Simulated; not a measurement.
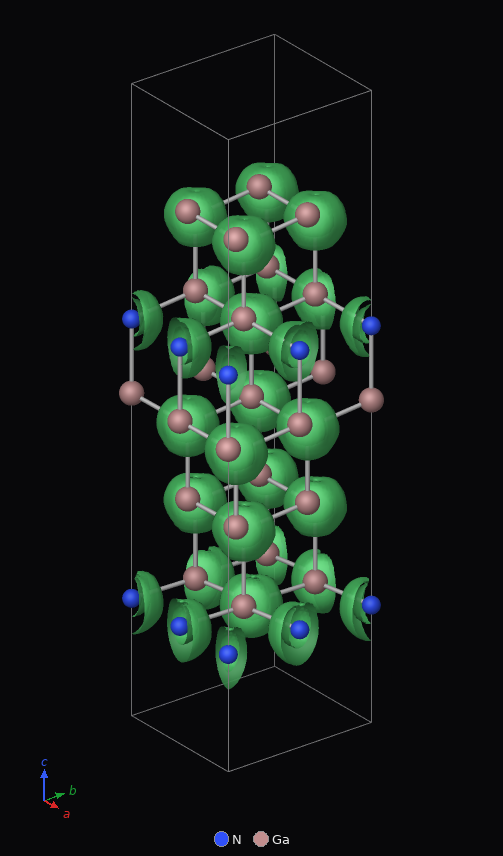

GaN (slab). Isosurface of the ELF at 0.75 (green), seen slightly off an axis. Core shells and regions of very low density are left out. Sticks mark near contacts.

These are results of DFT PBEsol, scalar-relativistic, plane waves, PAW, not measurements.

```yaml
crystal:
  lattice:
    - [3.18073, 0.00000, 0.00000]
    - [-1.59036, 2.75459, 0.00000]
    - [0.00000, 0.00000, 26.03748]
  atoms:
    - { symbol: N, position: [0.00000, 0.00000, 0.29529] }
    - { symbol: Ga, position: [0.33333, 0.66667, 0.30882] }
    - { symbol: N, position: [0.33333, 0.66667, 0.38918] }
    - { symbol: Ga, position: [0.66667, 0.33333, 0.41033] }
    - { symbol: N, position: [0.66667, 0.33333, 0.48817] }
    - { symbol: Ga, position: [0.00000, 0.00000, 0.51018] }
    - { symbol: N, position: [0.00000, 0.00000, 0.58784] }
    - { symbol: Ga, position: [0.33333, 0.66667, 0.61008] }
    - { symbol: N, position: [0.33333, 0.66667, 0.68861] }
    - { symbol: Ga, position: [0.66667, 0.33333, 0.71149] }
```

Where are the electrons localised?

Answer. At this value the surface marks out five regions wrapped around N (the valence shell of each), counted in one cell of 10 atoms. Counts are for one cell; the picture repeats the cell along the surface.

Values along some short contacts:
Ga–N (1.87 Å): the ELF peaks at about 0.85 in the valence shell of N, 0.6 Å from its nucleus, and is about 0.50 at the midpoint. Ga–N (1.92 Å): the ELF peaks at about 0.85 in the valence shell of N, 0.6 Å from its nucleus, and is about 0.50 at the midpoint.

Time and hardware: the PBEsol relaxation behind this (10 atoms in its input) took 6.6 min of wall time on one thread of Intel Xeon at 2.5 GHz (Skylake/Cascade Lake), with a peak memory of 0.5 GiB. The command was `dft run input.yaml --threads 1 --pin off --max-ram 2560MiB --backend cpu --events-out ev --progress --plain --runs-dir out`. The host was shared with other jobs. The program was a development build.
